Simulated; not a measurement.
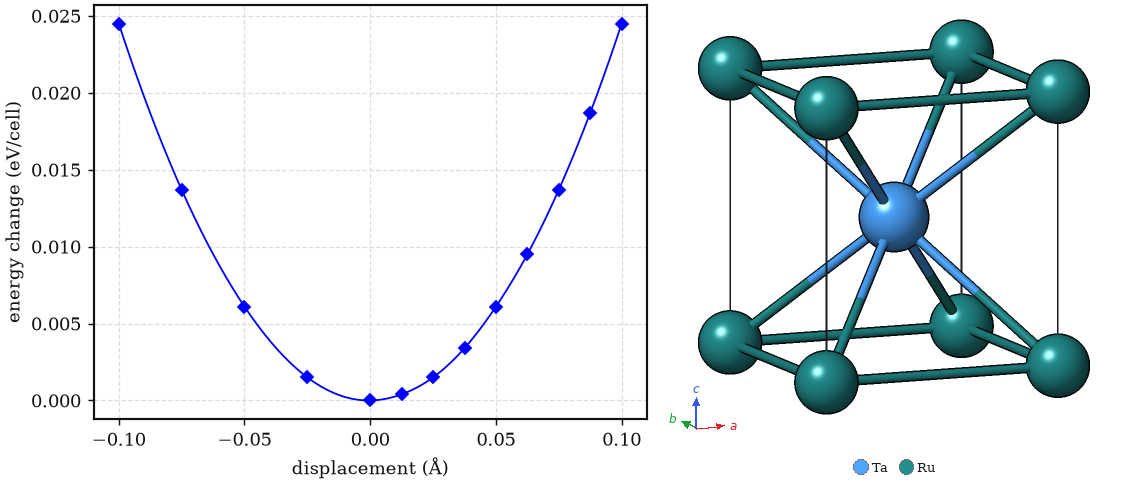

The plot gives the computed energy change against displacement for TaRu, space group P4/mmm (No. 123). The cell is drawn beside the plot.

Structure:
```yaml
crystal:
  lattice:
    - [3.05300, 0.00000, 0.00000]
    - [0.00000, 3.05300, 0.00000]
    - [0.00000, 0.00000, 3.38900]
  atoms:
    - { symbol: Ta, position: [0.50000, 0.50000, 0.50000] }
    - { symbol: Ru, position: [0.00000, 0.00000, 0.00000] }
```

How it was computed, with an electronic-structure code: all atoms of one element of a crystal moved along a line, all else fixed, by plane-wave density functional theory with PAW datasets, free energies less that of the undisturbed cell; scalar-relativistic. Level: PBEsol, no spin polarisation.

- wave cutoff: 420 eV
- k mesh: 16×16×14
- occupations: Gaussian
- smearing width: 0.15 eV
- k shift: (0, 0, 0) (mesh steps)
- start: as given
- moved element: Ru
- direction: (0.5774, 0.5774, 0.5774) (Cartesian unit vector)

The points at displacement −0.075, −0.025, 0.05 and 0.1 follow from computed ones by symmetry.

Where is the energy change lowest, and are there other minima?

Answer. The lowest computed point is at displacement 0.0000 Å (0.0000 eV/cell), in a single well.

What does the calculation give for the harmonic force constant k (E = k x²/2 near the start)?

Answer. 4.84 eV/Å².

Limits of the calculation: reference crystal is not relaxed.

Timing: 9 of the runs behind this (PBEsol single point; inputs of 2 atoms) needed 11 to 74 s of wall time each (median 71 s), on one thread of Arm Neoverse V2 or Intel Xeon at 2.5 GHz (Skylake/Cascade Lake). Launch command: `dft run input.yaml --threads 1 --pin off --max-ram 2560MiB --backend cpu --events-out ev --progress --plain --runs-dir out`. The hosts were shared, so the times are rough. The program was a development build.
